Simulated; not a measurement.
Consider CdGa$_{15}$O$_{24}$ (cell charge −1, with a compensating background) (cell with a defect).

The calculation's input:

```
crystal:
  lattice:
    - [-4.758272212, -1.5236597458, -5.647789082]
    - [-6.1387136056, 4.5709792375, -0.0036362686]
    - [1.3804413936, 6.0946389833, -5.6441528134]
  atoms:
    - { symbol: Cd, position: [0.6453717985, 0.6667597823, 0.6608588747] }
    - { symbol: Ga, position: [0.9062064847, 0.4129541267, 0.4105675143] }
    - { symbol: Ga, position: [0.1520164522, 0.1634993567, 0.164786177] }
    - { symbol: Ga, position: [0.3978093791, 0.9164891236, 0.9185390734] }
    - { symbol: Ga, position: [0.5988219023, 0.0853928829, 0.0862526143] }
    - { symbol: Ga, position: [0.8473925134, 0.8347886075, 0.83712963] }
    - { symbol: Ga, position: [0.100981054, 0.585757696, 0.5862308159] }
    - { symbol: Ga, position: [0.3485529087, 0.331570914, 0.3362715946] }
    - { symbol: Ga, position: [0.4664235845, 0.7141623814, 0.3252321966] }
    - { symbol: Ga, position: [0.7159435345, 0.464455174, 0.0821841741] }
    - { symbol: Ga, position: [0.9681756472, 0.2148469551, 0.8305614564] }
    - { symbol: Ga, position: [0.2099163204, 0.9686776966, 0.5809982735] }
    - { symbol: Ga, position: [0.7867691845, 0.037494779, 0.4185557818] }
    - { symbol: Ga, position: [0.0344799401, 0.78313095, 0.1713372611] }
    - { symbol: Ga, position: [0.273120357, 0.5289224886, 0.9262880269] }
    - { symbol: Ga, position: [0.5300694549, 0.2741851876, 0.6721681391] }
    - { symbol: O, position: [0.4842751512, 0.4742048134, 0.7663938946] }
    - { symbol: O, position: [0.7456530179, 0.2469045911, 0.5050358005] }
    - { symbol: O, position: [0.0031375079, 0.990277809, 0.2558442711] }
    - { symbol: O, position: [0.2471935419, 0.7412958715, 0.0034432519] }
    - { symbol: O, position: [0.7498819068, 0.260685128, 0.9919588264] }
    - { symbol: O, position: [0.9975292008, 0.0076621622, 0.7473205627] }
    - { symbol: O, position: [0.2634517552, 0.75155315, 0.5009538106] }
    - { symbol: O, position: [0.4974589829, 0.5055931384, 0.2432879611] }
    - { symbol: O, position: [0.4084792296, 0.9363373776, 0.1524144714] }
    - { symbol: O, position: [0.6549556688, 0.6936830948, 0.9166589272] }
    - { symbol: O, position: [0.9297735725, 0.4223504848, 0.6426565837] }
    - { symbol: O, position: [0.1594891237, 0.1829052034, 0.4000580987] }
    - { symbol: O, position: [0.8590264356, 0.8237697924, 0.5955579921] }
    - { symbol: O, position: [0.0932240266, 0.5644220779, 0.3469434057] }
    - { symbol: O, position: [0.3378091417, 0.311593256, 0.103585307] }
    - { symbol: O, position: [0.5901765681, 0.0615943395, 0.8521553612] }
    - { symbol: O, position: [0.0621182079, 0.5937244917, 0.8233696856] }
    - { symbol: O, position: [0.3199911386, 0.3480806349, 0.565734172] }
    - { symbol: O, position: [0.5735730173, 0.0972450828, 0.3187737107] }
    - { symbol: O, position: [0.8222909511, 0.8520302403, 0.068812336] }
    - { symbol: O, position: [0.1786473189, 0.1546477444, 0.9327749464] }
    - { symbol: O, position: [0.4126952417, 0.9388264755, 0.6809414247] }
    - { symbol: O, position: [0.6953554578, 0.6580287563, 0.3984852609] }
    - { symbol: O, position: [0.9317633196, 0.3994961824, 0.1788783342] }
  host:
    lattice:
      - [6.1387136056, -1.5236597458, 0.0036362686]
      - [6.1387136056, 1.5236597458, 0.0036362686]
      - [-1.3804413936, 0.0, 5.6441528134]
    atoms:
      - { symbol: Ga, position: [0.3412681378, 0.3412681378, 0.6854239181] }
      - { symbol: Ga, position: [0.6587318622, 0.6587318622, 0.3145760819] }
      - { symbol: Ga, position: [0.9094817609, 0.9094817609, 0.2046052577] }
      - { symbol: Ga, position: [0.0905182391, 0.0905182391, 0.7953947423] }
      - { symbol: O, position: [0.5037661201, 0.5037661201, 0.7440673647] }
      - { symbol: O, position: [0.4962338799, 0.4962338799, 0.2559326353] }
      - { symbol: O, position: [0.826778932, 0.826778932, 0.4372302488] }
      - { symbol: O, position: [0.173221068, 0.173221068, 0.5627697512] }
      - { symbol: O, position: [0.1652737762, 0.1652737762, 0.1095892123] }
      - { symbol: O, position: [0.8347262238, 0.8347262238, 0.8904107877] }
total_charge: -1
basis:
  ecutwfc: 420
  xc_grid: 2
kpoints:
  mp_grid: { grid: [2, 2, 2], shift: [0.5, 0.5, 0.5] }
hamiltonian:
  xc: pbesol
scf:
  occupations: { method: gaussian, width: 0.02 }
output:
  forces: true
  stress: false
  eigenvalues: true
  charged_corrections:
    defect_position: [0.65133694, 0.66612679, 0.66323914]
    epsilon:
      - [11.0639, 0.0, -0.7599]
      - [0.0, 10.9229, 0.0]
      - [-0.7599, 0.0, 13.5993]
  write_density: true
  write_potential: true
  elf: true
  volumetric_format: npy
relax:
  adjacent_minimum: "off"
  f_tol: 0.03
  max_steps: 40
```

Launched as:

```sh
dft run input.yaml --threads 8 --pin off --max-ram 16384MiB --backend cpu --events-out ev --progress --plain --runs-dir out
```

The fields are those of the run's last geometry, not of the input's.

These are results of DFT PBEsol, scalar-relativistic, plane waves, PAW, not measurements.

### Predict the valence pseudo-density and electron localisation function between the atoms.

Cd–O (2.13 Å): ρ is about 0.58 e/Å³ halfway; the ELF peaks at about 0.85 in the valence shell of O, 0.6 Å from its nucleus, and drops to about 0.10 between the two atoms: no shared electron pair shows on this line.
Ga–O (1.92 Å): the density is about 0.71 e/Å³ at the midpoint; the ELF peaks at about 0.85 in the valence shell of O, 0.6 Å from its nucleus, and is about 0.35 at the midpoint.
Ga–O (1.94 Å): ρ at the midpoint is about 0.69 e/Å³; the ELF peaks at about 0.85 in the valence shell of O, 0.6 Å from its nucleus, and is about 0.35 at the midpoint.
Ga–O (2.01 Å): the density is about 0.59 e/Å³ at the midpoint; the ELF peaks at about 0.85 in the valence shell of O, 0.6 Å from its nucleus, and is about 0.30 at the midpoint.

### Does the calculation give a band gap?

It is gapped, with a Kohn–Sham gap of 2.9 eV on the k-point mesh, an upper bound to the gap of this method.

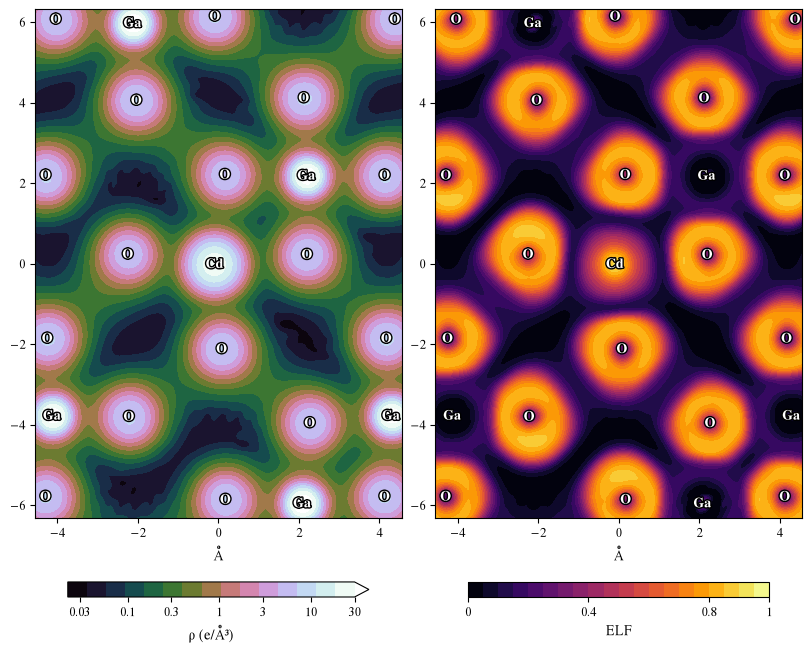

Computed valence pseudo-density and electron localisation function on the (11̄0) plane of the calculation cell, in this order. 

The density is the valence pseudo-density of a PAW calculation; it isn't the true density close to the nuclei.

Cost: the PBEsol relaxation behind this (40 atoms in its input) took 42 s of wall time on 8 threads of Arm Neoverse V2, with a peak memory of 2 GiB. The machine was shared, and the program was a development build.
